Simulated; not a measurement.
System: In8As8SO2 (slab).

```yaml
crystal:
  lattice:
    - [8.74940, 0.00000, 0.00000]
    - [-4.37470, 7.57720, 0.00000]
    - [0.00000, 0.00000, 22.46491]
  atoms:
    - { symbol: As, position: [0.50000, 0.00000, 0.35611] }
    - { symbol: As, position: [0.50000, 0.50000, 0.35611] }
    - { symbol: As, position: [0.00000, 0.00000, 0.35611] }
    - { symbol: As, position: [0.00000, 0.50000, 0.35611] }
    - { symbol: In, position: [0.16667, 0.83333, 0.39586] }
    - { symbol: In, position: [0.16667, 0.33333, 0.39586] }
    - { symbol: In, position: [0.66667, 0.83333, 0.39586] }
    - { symbol: In, position: [0.66667, 0.33333, 0.39586] }
    - { symbol: As, position: [0.66740, 0.82877, 0.51858] }
    - { symbol: As, position: [0.66500, 0.33431, 0.51924] }
    - { symbol: As, position: [0.17641, 0.82286, 0.53365] }
    - { symbol: As, position: [0.17087, 0.33215, 0.51860] }
    - { symbol: In, position: [0.34776, 0.65173, 0.56798] }
    - { symbol: In, position: [0.33331, 0.16614, 0.55918] }
    - { symbol: In, position: [0.83311, 0.66603, 0.55915] }
    - { symbol: In, position: [0.83399, 0.16545, 0.54246] }
    - { symbol: O, position: [0.39575, 0.31256, 0.64970] }
    - { symbol: S, position: [0.48672, 0.51222, 0.66188] }
    - { symbol: O, position: [0.68639, 0.60359, 0.64965] }
```

Theory: DFT PBE, scalar-relativistic, plane waves, PAW.

### Predict the valence pseudo-density between the atoms.

In–As (2.61 Å): ρ at the midpoint is about 0.42 e/Å³.
In–As (2.68 Å): the density is about 0.38 e/Å³ at the midpoint.
In–As (2.71 Å): ρ is about 0.36 e/Å³ halfway.
In–As (2.77 Å): ρ at the midpoint is about 0.31 e/Å³.

### Metal or insulator at this level of theory?

It has no gap at the Fermi level in this calculation.

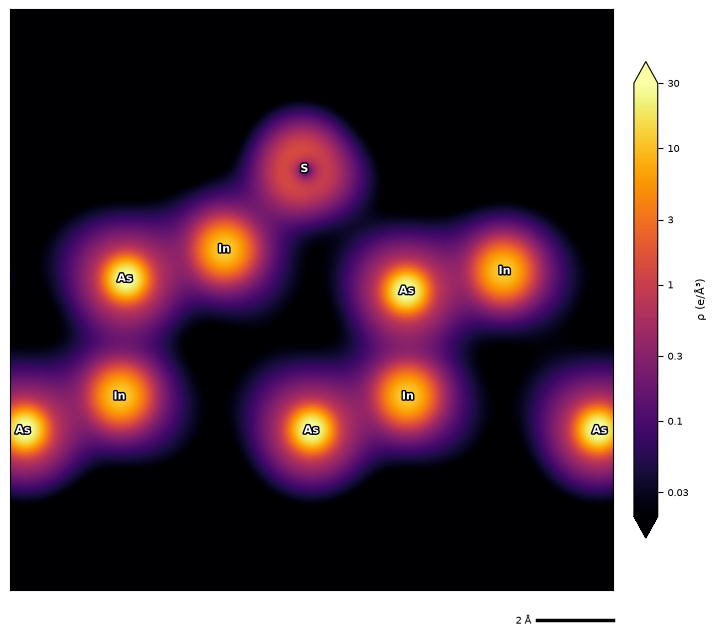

Computed valence pseudo-density on the (110) plane of the calculation cell, a cut from vacuum to vacuum. 

The density is the valence pseudo-density of a PAW calculation; it isn't the true density close to the nuclei.

Cost: the PBE single point behind this (19 atoms in its input) took 55 s of wall time on 4 threads of Intel Xeon Platinum 8259CL (Skylake/Cascade Lake), with a peak memory of 4 GiB. Launch command: `dft run input.yaml --threads 4 --pin off --max-ram 10240MiB --backend cpu --events-out ev --progress --plain --runs-dir out`. The host was shared with other jobs. The program was a development build.
